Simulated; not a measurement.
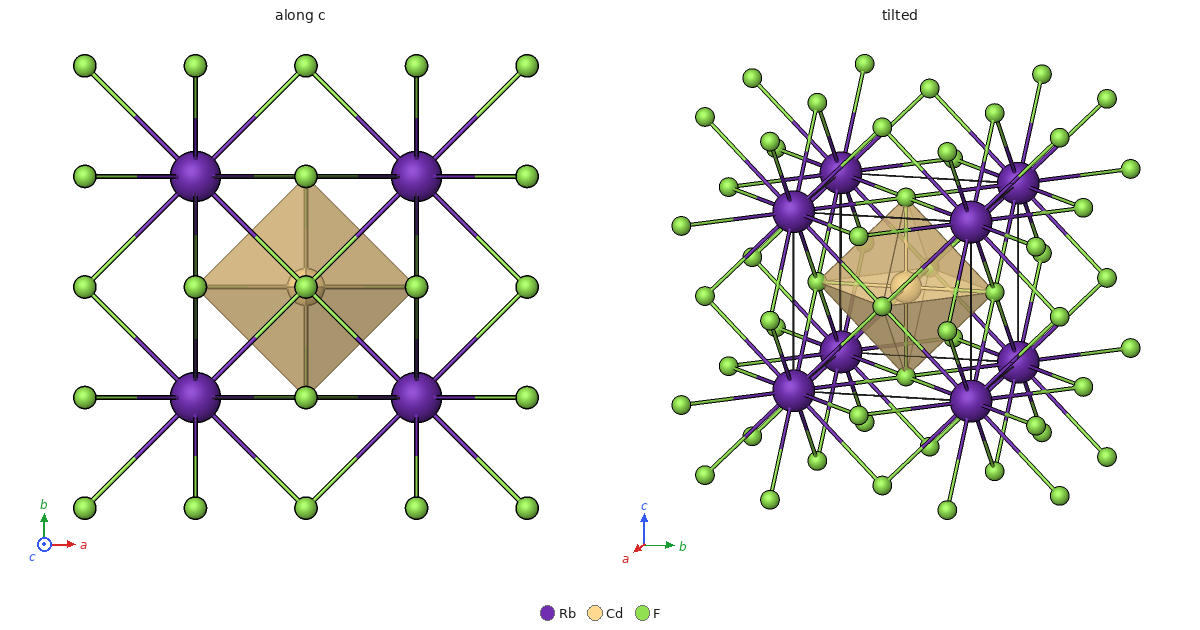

An orthographic polyhedral view of the structure, along the c axis and slightly off an axis. The simulation cell is drawn as a box. Some neighbours outside the box are added.

Input for the calculation:
```yaml
crystal:
  lattice:
    - [4.4145942301, 0.0, 0.0]
    - [0.0, 4.4145942301, 0.0]
    - [0.0, 0.0, 4.4145942301]
  atoms:
    - { symbol: Rb, position: [0.0, 0.0, 0.0] }
    - { symbol: Cd, position: [0.5, 0.5, 0.5] }
    - { symbol: F, position: [0.0, 0.5, 0.5] }
    - { symbol: F, position: [0.5, 0.0, 0.5] }
    - { symbol: F, position: [0.5, 0.5, 0.0] }
kpoints:
  mp_grid: { grid: [4, 4, 4] }
  band_path:
    path: [[0.0, 0.0, 0.0], [0.0, 0.5, 0.0], [0.5, 0.5, 0.0], [0.5, 0.5, 0.5]]
    npoints: 1
hamiltonian:
  xc: hse06
scf:
  occupations: { method: fixed }
  n_extra_bands: 5
output:
  forces: true
  stress: true
  eigenvalues: true
```
Run as:
```sh
dft run input.yaml --threads 4 --pin off --max-ram 5529MiB --backend cpu --events-out ev --progress --plain --runs-dir out
```

Method used: unnamed code, DFT, HSE06, plane waves, PAW. It ran with plane waves to 420 eV, a 4×4×4 grid in reciprocal space, no spin polarisation.

Classify it as metallic or gapped, with the value.

An insulator at this level, with a gap of 5.23 eV, indirect; the smallest direct gap is 7.00 eV.

How far is the cell from zero pressure?

The computed pressure is 1.3 GPa (compressed: it would expand).

The model was built from a structure listed in the Materials Project. Earlier steps of the study, as a rule a relaxation of our own, may have changed the cell and positions, so they can lie some per cent off the listed ones. An electronic-structure calculation with the program was run on it.

The HSE06 single point behind this (5 atoms in its input) took 19 s on 4 threads of Arm Neoverse V2, with a peak memory of 1.4 GiB. The host was shared, so the time is rough. The program was a development build.
